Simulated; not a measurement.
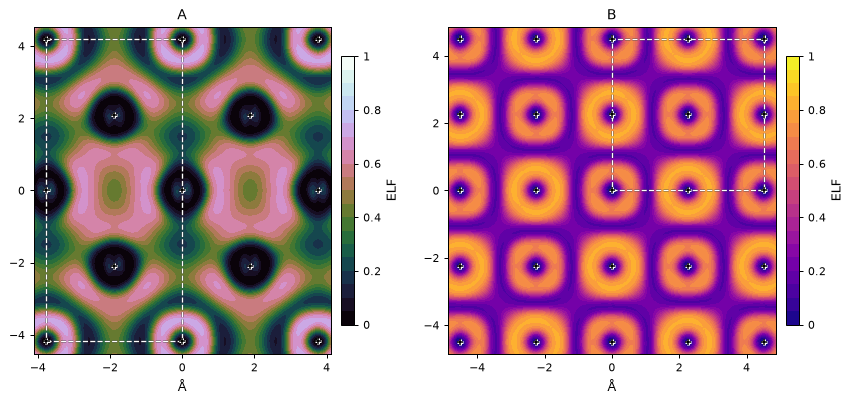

The electron localisation function of 2 systems, each on a plane through atoms (crosses mark nuclei in the plane).

Level of theory: Kohn-Sham DFT of a periodic cell, LDA, built-in PAW.

System 1: TaAl3, the (100) plane of the conventional cell. Space group I4/mmm; computed pressure about 4 GPa in this cell.

```yaml
crystal:
  lattice:
    - [3.76279, 0.00000, 0.00000]
    - [0.00000, 3.76279, 0.00000]
    - [0.00000, 0.00000, 8.36586]
  atoms:
    - { symbol: Ta, position: [0.00000, 0.00000, 0.50000] }
    - { symbol: Ta, position: [0.50000, 0.50000, 0.00000] }
    - { symbol: Al, position: [0.50000, 0.00000, 0.25000] }
    - { symbol: Al, position: [0.00000, 0.50000, 0.75000] }
    - { symbol: Al, position: [0.00000, 0.50000, 0.25000] }
    - { symbol: Al, position: [0.50000, 0.00000, 0.75000] }
    - { symbol: Al, position: [0.00000, 0.00000, 0.00000] }
    - { symbol: Al, position: [0.50000, 0.50000, 0.50000] }
```

System 2: TaN, the (010) plane of the conventional cell. Space group Fm-3m; a cell that goes back to a database of computed crystals (as listed there, or changed since), not necessarily the ambient phase; computed pressure about −32 GPa in this cell.

```
CELL_PARAMETERS angstrom
4.50939 0.00000 0.00000
0.00000 4.50939 0.00000
0.00000 0.00000 4.50939
ATOMIC_POSITIONS crystal
Ta 0.50000 0.00000 0.00000
Ta 0.00000 0.50000 0.00000
Ta 0.00000 0.00000 0.50000
Ta 0.50000 0.50000 0.50000
N 0.00000 0.00000 0.00000
N 0.50000 0.50000 0.00000
N 0.50000 0.00000 0.50000
N 0.00000 0.50000 0.50000
```

### Which map belongs to which system?

Panel A is system 1, TaAl3: the plane holds Ta and Al. Ta–Al (2.81 Å): the ELF is about 0.40 at the midpoint. Panel B is system 2, TaN: the plane holds Ta and N. Ta–N (2.25 Å): the ELF peaks at about 0.80 in the valence shell of N, 0.6 Å from its nucleus, and is about 0.15 at the midpoint; no localised pair shows between them.

Of two timed runs behind this (LDA single point; inputs of 2 to 4 atoms), the shorter needed 1.2 s of wall time and the longer 4.4 s, on 2 threads of Arm Neoverse V1. Launch command: `dft run input.yaml --threads 2 --pin off --max-ram 5632MiB --backend cpu --events-out ev --progress --plain --runs-dir out`. The hosts were shared with other jobs. The program was a development build.
